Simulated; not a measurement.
Run report: In₂₄As₂₃, single-point calculation (part 2 of 2)

Continued. System: In₂₄As₂₃ (defect cell, 47 atoms in the cell). Method: DFT PBE, scalar-relativistic, plane waves, PAW, spin-polarised; cutoff 420 eV, 1×1×1 k-mesh, Gaussian smearing of 0.05 eV, collinear spins. The structure derives from a Materials Project entry.

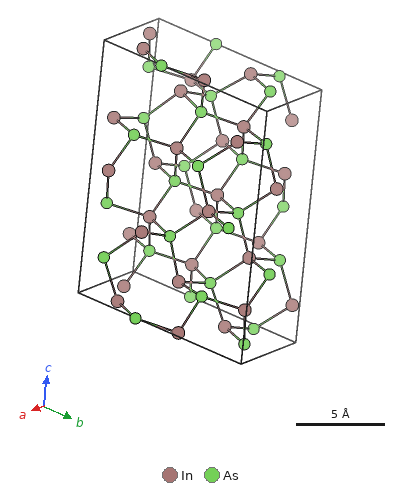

Figure 1. The input geometry (ball-and-stick view of the cell of the calculation, seen slightly off an axis).

Output, continued
```
--- Forces (eV/Å), atoms counted from 1 ---
  atom   1  In    -0.00772350     0.00673049    -0.04141185
  atom   2  In     0.00144656    -0.00670310     0.01949553
  atom   3  In     0.00913054     0.00209983     0.00789717
  atom   4  In     0.01022749    -0.00724984     0.00209052
  atom   5  In    -0.00626100     0.00526063    -0.01079326
  atom   6  In    -0.01116472     0.01410450     0.01558631
  atom   7  In    -0.00579354    -0.00326706    -0.00144758
  atom   8  In    -0.00029973     0.00738548     0.00078775
  atom   9  In    -0.00333238     0.00649975    -0.01101663
  atom  10  In    -0.01929806     0.00283947     0.00620836
  atom  11  In     0.01118984    -0.00491616     0.00639121
  atom  12  In    -0.00511195    -0.00658253     0.00226697
  atom  13  In     0.02615336    -0.01182554    -0.01690292
  atom  14  In    -0.00808668     0.00098359    -0.01034797
  atom  15  In    -0.00825493    -0.00670311     0.00567112
  atom  16  In    -0.02821012    -0.01222689    -0.00012579
  atom  17  In     0.00516287     0.01154757     0.00622520
  atom  18  In     0.00622223    -0.01088934    -0.00263751
  atom  19  In     0.00672979    -0.00442825     0.01369736
  atom  20  In     0.01143915    -0.01532060     0.01796573
  atom  21  In    -0.00463013    -0.00498762     0.00417701
  atom  22  In     0.00382929     0.00106589     0.00269075
  atom  23  In     0.00528372     0.03312276     0.00679856
  atom  24  In    -0.00504932     0.01084354     0.00357785
  atom  25  As     0.00683789    -0.00096291    -0.00054069
  atom  26  As     0.00628657     0.00431111    -0.00969667
  atom  27  As     0.00386769    -0.01202970    -0.01134680
  atom  28  As     0.00189943     0.00177963    -0.00888904
  atom  29  As    -0.01113660     0.01548260    -0.00941855
  atom  30  As    -0.00827356    -0.00500313     0.00083035
  atom  31  As    -0.00398135     0.01242092    -0.00103298
  atom  32  As     0.00043989    -0.00050027    -0.00445141
  atom  33  As    -0.01671807     0.00361673    -0.01125633
  atom  34  As     0.01042899     0.00227664    -0.00784792
  atom  35  As    -0.00058513    -0.01068173    -0.01033490
  atom  36  As    -0.00982856     0.00781714     0.01502532
  atom  37  As     0.01409855    -0.00649151     0.02081457
  atom  38  As    -0.01222116    -0.00955677     0.01217726
  atom  39  As     0.00619393     0.00706078     0.00134814
  atom  40  As     0.00142245    -0.00889238     0.00097406
  atom  41  As     0.00005284    -0.00295880     0.00086609
  atom  42  As     0.00473703    -0.00684194    -0.00642397
  atom  43  As     0.00688471     0.00027969    -0.01065311
  atom  44  As     0.00891850     0.00193514     0.00315447
  atom  45  As     0.00287151    -0.00177705    -0.00282400
  atom  46  As     0.00004689    -0.01143818    -0.00040392
  atom  47  As     0.00416012     0.01277089     0.01308587
  max |Σ_I F_I| component: 1.32e-6 eV/Å
--- Band table (eV) ---
  k-point 0 ↑: bands = ["-27.8625", "-27.8612", "-27.8558", "-27.8547", "-27.8546", "-27.8511", "-27.8491", "-27.8485", "-27.8427", "-27.8420", ... 136 levels left out ..., "-7.1523", "-7.1517", "-7.1434", "-7.1379", "-7.1316", "-7.1260", "-7.1255", "-7.1221", "-7.1136", "-7.1055", "-7.0970", "-7.0910", "-7.0907", "-7.0858", "-7.0835", "-7.0822", "-7.0801", "-7.0784", "-7.0747", "-7.0701", "-7.0654", "-7.0606", "-7.0596", "-7.0577", "-7.0543", "-7.0498", "-7.0457", "-7.0444", "-7.0425",
      "-7.0374", "-7.0367", "-7.0350", "-7.0345", "-7.0310", "-7.0299", "-7.0286", "-7.0235", "-7.0206", "-7.0187", "-7.0136", "-7.0125", "-7.0123", "-7.0091", "-7.0074", "-7.0073", "-7.0010", "-7.0007", "-6.9996", "-6.9980", "-6.9963", "-6.9943", "-6.9885", "-6.9860", "-6.9826", "-6.9802", "-6.9770", "-6.9758", "-6.9738", "-6.9735", "-6.9689", "-6.9673", "-6.9668", "-6.9662", "-6.9655", "-6.9623", "-6.9611", "-6.9600", "-6.9591", "-6.9587",
      "-6.9573", "-6.9562", "-6.9545", "-6.9540", "-6.9522", "-6.9501", "-6.9316", "-6.9301", "-6.9280", "-6.9263", "-6.9247", "-6.9217", "-6.9185", "-6.9157", "-6.9136", "-6.9112", "-6.8904", "-6.8894", "-6.8875", "-6.8873", "-4.3794", "-3.7552", "-3.7197", "-3.3511", "-3.3434", "-3.3048", "-3.2771", "-3.2707", "-3.2610", "-3.2351", "-3.2031", "-3.0929", "-3.0032", "-2.8510", "-2.8280", "-2.7954", "-2.7907", "-2.7026", "-2.6900", "-2.6809",
      "-2.6574", "-2.6311", "-2.5484", "1.3747", "1.5646", "1.6498", "1.6650", "1.6950", "1.7183", "1.7689", "1.8449", "1.9257", "1.9822", "2.0291", "2.0639", "2.1896", "2.3515", "2.6362", "2.6553", "2.6785", "2.6979", "2.7273", "2.7749", "2.8360", "3.5567", "3.6417", "3.6644", "3.8197", "4.0187", "4.1439", "4.1903", "4.8406", "4.8456", "4.8648", "4.9002", "5.0080", "5.0148", "5.0237", "5.0799", "5.1413",
      "5.2825", "5.3658", "5.3879", "5.4143", "5.4304", "5.4472", "5.4647", "5.4735", "5.4810", "5.4964", "5.4996", "5.5180", "5.5251", "5.5571", "5.5717", "5.5881", "5.6026", "5.6039", "5.6103", "5.6206", "5.6345", "5.6636", "5.8335", "5.9781", "6.0584", "6.0985", "6.2625", "6.2654", "6.3123", "6.3690", "6.9139", "7.0142", "7.0227", "7.4893", "8.0271", "8.1042", "8.1220", "8.2297", "8.6397", "8.7438",
      "8.8243", "8.8813", "9.0019", "9.4391", "9.6659", "9.6739", "9.8255", "9.8299", "9.8721", "9.8820", "9.9052"]
  k-point 0 ↓: bands = ["-27.8624", "-27.8612", "-27.8558", "-27.8547", "-27.8546", "-27.8511", "-27.8491", "-27.8485", "-27.8427", "-27.8420", ... 136 levels left out ..., "-7.1523", "-7.1517", "-7.1433", "-7.1379", "-7.1316", "-7.1260", "-7.1255", "-7.1221", "-7.1136", "-7.1055", "-7.0970", "-7.0910", "-7.0907", "-7.0858", "-7.0835", "-7.0822", "-7.0801", "-7.0784", "-7.0747", "-7.0701", "-7.0654", "-7.0606", "-7.0596", "-7.0577", "-7.0543", "-7.0498", "-7.0457", "-7.0444", "-7.0425",
      "-7.0374", "-7.0367", "-7.0350", "-7.0345", "-7.0309", "-7.0299", "-7.0286", "-7.0235", "-7.0206", "-7.0187", "-7.0136", "-7.0125", "-7.0123", "-7.0091", "-7.0074", "-7.0073", "-7.0010", "-7.0007", "-6.9996", "-6.9980", "-6.9963", "-6.9943", "-6.9885", "-6.9860", "-6.9826", "-6.9802", "-6.9770", "-6.9758", "-6.9738", "-6.9735", "-6.9689", "-6.9673", "-6.9668", "-6.9662", "-6.9655", "-6.9622", "-6.9611", "-6.9600", "-6.9591", "-6.9587",
      "-6.9573", "-6.9562", "-6.9545", "-6.9540", "-6.9522", "-6.9501", "-6.9316", "-6.9301", "-6.9280", "-6.9263", "-6.9247", "-6.9217", "-6.9185", "-6.9157", "-6.9136", "-6.9112", "-6.8904", "-6.8894", "-6.8875", "-6.8873", "-4.3794", "-3.7552", "-3.7197", "-3.3511", "-3.3433", "-3.3048", "-3.2771", "-3.2707", "-3.2609", "-3.2351", "-3.2031", "-3.0929", "-3.0032", "-2.8510", "-2.8280", "-2.7954", "-2.7907", "-2.7026", "-2.6900", "-2.6809",
      "-2.6574", "-2.6311", "-2.5484", "1.3747", "1.5646", "1.6498", "1.6651", "1.6951", "1.7183", "1.7689", "1.8449", "1.9257", "1.9822", "2.0291", "2.0640", "2.1896", "2.3515", "2.6362", "2.6553", "2.6785", "2.6979", "2.7274", "2.7749", "2.8360", "3.5567", "3.6417", "3.6644", "3.8198", "4.0187", "4.1439", "4.1903", "4.8406", "4.8456", "4.8648", "4.9002", "5.0080", "5.0148", "5.0237", "5.0799", "5.1413",
      "5.2825", "5.3659", "5.3879", "5.4143", "5.4304", "5.4472", "5.4647", "5.4735", "5.4810", "5.4964", "5.4996", "5.5180", "5.5251", "5.5571", "5.5717", "5.5881", "5.6026", "5.6039", "5.6103", "5.6206", "5.6345", "5.6636", "5.8336", "5.9781", "6.0584", "6.0985", "6.2625", "6.2654", "6.3123", "6.3690", "6.9139", "7.0142", "7.0227", "7.4894", "8.0271", "8.1042", "8.1220", "8.2297", "8.6397", "8.7438",
      "8.8244", "8.8813", "9.0019", "9.4391", "9.6660", "9.6739", "9.8255", "9.8299", "9.8721", "9.8820", "9.9052"]
--- Löwdin populations: 47 sites ---
  site symbol       q [e]    m [muB]
     0     In     12.7326     0.0000
     1     In     12.7302     0.0000
     2     In     12.7208     0.0000
     3     In     12.7202     0.0000
     4     In     12.7210     0.0000
     5     In     12.7192     0.0000
     6     In     12.7147     0.0000
     7     In     12.7147     0.0000
     8     In     12.7210     0.0000
     9     In     12.7190     0.0000
    10     In     12.7201     0.0000
    11     In     12.7208     0.0000
    12     In     12.8042     0.0001
    13     In     12.7097     0.0000
    14     In     12.7100     0.0000
    15     In     12.8047     0.0000
    16     In     12.7217     0.0000
    17     In     12.7118     0.0000
    18     In     12.7112     0.0000
    19     In     12.7112     0.0000
    20     In     12.7217     0.0000
    21     In     12.7117     0.0000
    22     In     12.8028     0.0000
    23     In     12.7099     0.0000
    24     As     15.2457     0.0000
    25     As     15.2312     0.0000
    26     As     15.2304     0.0000
    27     As     15.2404    -0.0000
    28     As     15.2338     0.0000
    29     As     15.2535    -0.0000
    30     As     15.2535    -0.0000
    31     As     15.2404    -0.0000
    32     As     15.2339     0.0000
    33     As     15.2306     0.0000
    34     As     15.2312     0.0000
    35     As     15.2420     0.0000
    36     As     15.2386     0.0000
    37     As     15.2458     0.0000
    38     As     15.2429     0.0000
    39     As     15.2634     0.0000
    40     As     15.2632     0.0000
    41     As     15.2587     0.0000
    42     As     15.2587     0.0000
    43     As     15.2633     0.0000
    44     As     15.2632     0.0000
    45     As     15.2430     0.0000
    46     As     15.2458     0.0000
  spilling = 0.001312 (of n_electrons = 657.000000)
--- Band densities, each state counted as filled ---
  window                                       electrons  max residual (eV)  cut levels
  e_range: [-0.25, 0.25]             1.000000 + 1.000000             9.1e-7           0
  e_range: [-1.2, 0]                 6.000000 + 6.000000             2.4e-6           0
  e_range: [0, 1.2]                  5.000000 + 5.000000             1.6e-6           0
  e_range: [-0.03, 0.03]             1.000000 + 1.000000             9.1e-7           0
  e_range: [-0.61, -0.44]            3.000000 + 3.000000             2.4e-6           0
  e_range: [0.51, 0.77]              4.000000 + 4.000000             1.6e-6           0
  e_range: [1.12, 1.54]              5.000000 + 5.000000             2.0e-6           0
```

Summary

| quantity | value |
| --- | --- |
| outcome | converged |
| electrons treated | 657 |
| free energy | −246048.3645 eV |
| Fermi energy | 7.489 eV |
| gap on the k-point mesh | none (metallic) |
| net moment of the cell | 0.00 μB |
| integrated absolute moment | 0.00 μB |
| largest force (length of the vector) | 0.043 eV/Å |
| hardware | 8 threads of Arm Neoverse N1, 98 GiB of memory available, shared host |
| wall time | 62 s (CPU time 7.1 min) |
| peak memory | 4.3 GiB |

Warnings of the run: no lower state was ruled out. The k-point mesh may be coarse for a cell of this size, so the results may not be converged.
